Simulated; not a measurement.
System: SnSe₂ (a slab or sheet, periodic in two directions).

The given structure:
```yaml
crystal:
  lattice:
    - [3.82468, 0.00000, 0.00000]
    - [-1.91234, 3.31227, 0.00000]
    - [0.00000, 0.00000, 32.37601]
  atoms:
    - { symbol: Se, position: [0.66667, 0.33333, 0.45056] }
    - { symbol: Sn, position: [0.00000, 0.00000, 0.50000] }
    - { symbol: Se, position: [0.33333, 0.66667, 0.54944] }
```

One of the inputs:
```
crystal:
  lattice:
    - [3.8246790732, 0.0, 0.0]
    - [-1.9123395366, 3.3122692387, 0.0]
    - [0.0, 0.0, 32.3760079986]
  atoms:
    - { symbol: Se, position: [0.6666666667, 0.3333333333, 0.4505636621] }
    - { symbol: Sn, position: [0.0, 0.0, 0.5] }
    - { symbol: Se, position: [0.3333333333, 0.6666666667, 0.5494363379] }
  periodic: [true, true, false]
basis:
  ecutwfc: 420
kpoints:
  mp_grid: { grid: [12, 12, 1] }
  band_path:
    path:
      - [0, 0, 0]
      - [0.5, 0, 0]
      - [0.3333333333333, 0.3333333333333, 0]
      - [0, 0, 0]
    npoints: 8
hamiltonian:
  xc: pbe
  dispersion: d3bj
scf:
  occupations: { method: gaussian, width: 0.02 }
output:
  forces: true
  stress: true
  eigenvalues: true
  write_density: true
  write_potential: true
  elf: true
  volumetric_format: npy
efield:
  axis: 3
  amplitude: -0.2
```

Launched with:
```bash
dft run input.yaml --threads 2 --pin off --max-ram 5120MiB --backend cpu --events-out ev --progress --plain --runs-dir out
```

Calculation: a free-standing sheet in an external electric field along +c, atoms held, the sheet is isolated along c, plane waves with PAW datasets, Γ-centred k mesh. Level: PBE with D3(BJ), no spin polarisation.

- wave cutoff: 420 eV
- k mesh: 12×12×1
- occupations: Gaussian
- smearing width: 0.02 eV
- cell kind: slab
- boundary: isolated

Describe the result: the energy change against field along the normal. The field along the normal takes the values −0.20, 0.00, 0.10, 0.20, 0.35 V/Å.

A parabola through the points at small field, E = −pF − αF²/2, gives a polarisability α of 0.37 e·Å²/V per cell and a dipole p of 0.000 e·Å, zero within the fit. Among the computed points the energy change is highest at 0.00 V/Å and falls on both sides, to −7.44 meV/cell at −0.20 V/Å and −22.79 meV/cell at 0.35 V/Å, as the field polarises the system.

```json
{"field along the normal (V/Å)": "-0.20", "energy change (meV/cell)": "-7.44"}
{"field along the normal (V/Å)": "0.00", "energy change (meV/cell)": "0.00"}
{"field along the normal (V/Å)": "0.10", "energy change (meV/cell)": "-1.86"}
{"field along the normal (V/Å)": "0.20", "energy change (meV/cell)": "-7.44"}
{"field along the normal (V/Å)": "0.35", "energy change (meV/cell)": "-22.79"}
```

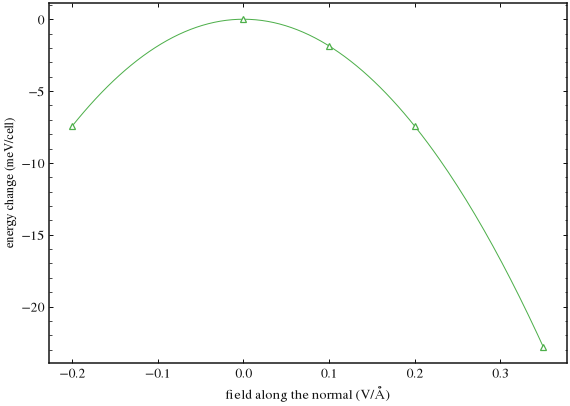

Limits of the calculation: xc potential rough in thin density.

Time and hardware: 4 timed runs behind this (PBE+D3(BJ) single point; inputs of 3 atoms) needed 28 to 36 s of wall time each, on 2 threads of Intel Xeon at 2.7 GHz. The hosts were shared with other jobs. The program was a development build.
